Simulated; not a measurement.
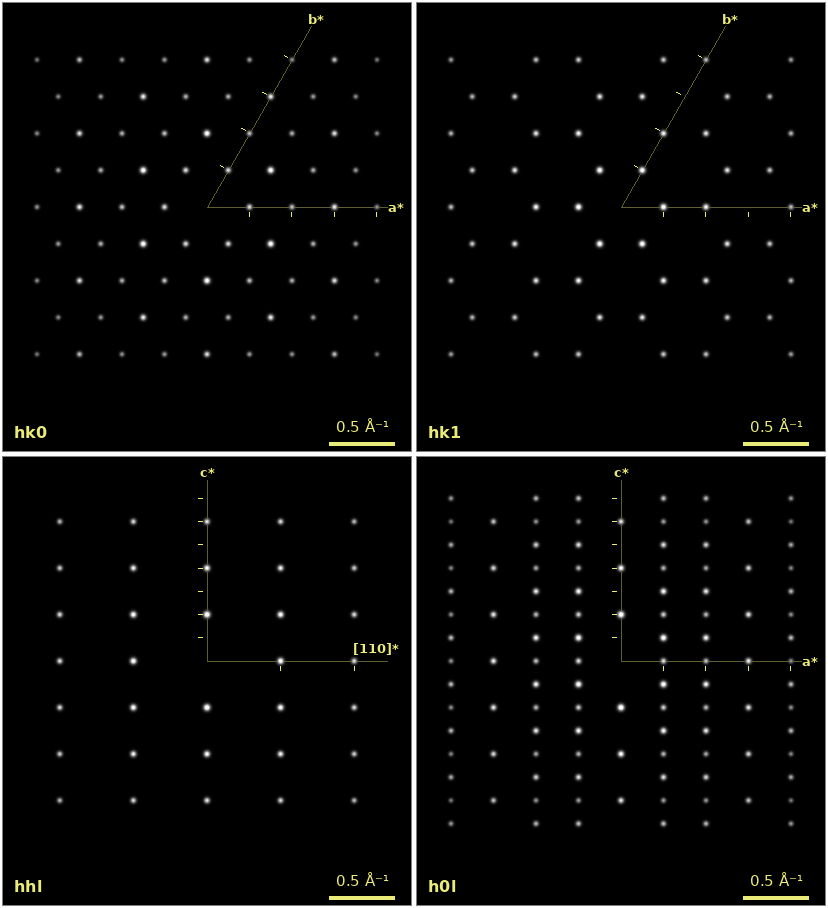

Four undistorted layers of reciprocal space, calculated for a single crystal (X-rays, kinematic |F|², B = 0.5 Å²). Tick marks count the reciprocal lattice steps of the conventional cell along each axis.

### Read the reciprocal cell and give the direct cell.

a* = 0.332, b* = 0.332, c* = 0.181 Å⁻¹, γ* = 60°; the cell is hexagonal with a = 3.48 Å, c = 5.51 Å (hexagonal axes).

### List the systematic absences.

Reflections are present only under these conditions. hkl: no condition; hk0: no condition; h0l: no condition; hhl: l = 2n; 00l: l = 2n. The lattice is primitive (P). Further gaps, such as 0 3 1, 3 0 1, 3 0 3, come from atoms on special positions, not from the group's general conditions.

### Which space groups fit?

The intensities have Laue symmetry 6/mmm (the hk0 layer shows 6mm, hk1 shows 6mm). With these conditions the candidates are P6_3mc (No. 186), P-62c (No. 190), P6_3/mmc (No. 194). Diffraction geometry alone does not choose among them; the structure has P6_3/mmc. The compound is Gd. Structure: coordinates from a relaxation with DFT, LDA (PW92), plane waves (420 eV) with PAW, scalar-relativistic.

The run behind this (2 atoms in its input) took 55 s of wall time on 4 threads (processor not recorded). The program was a development build.
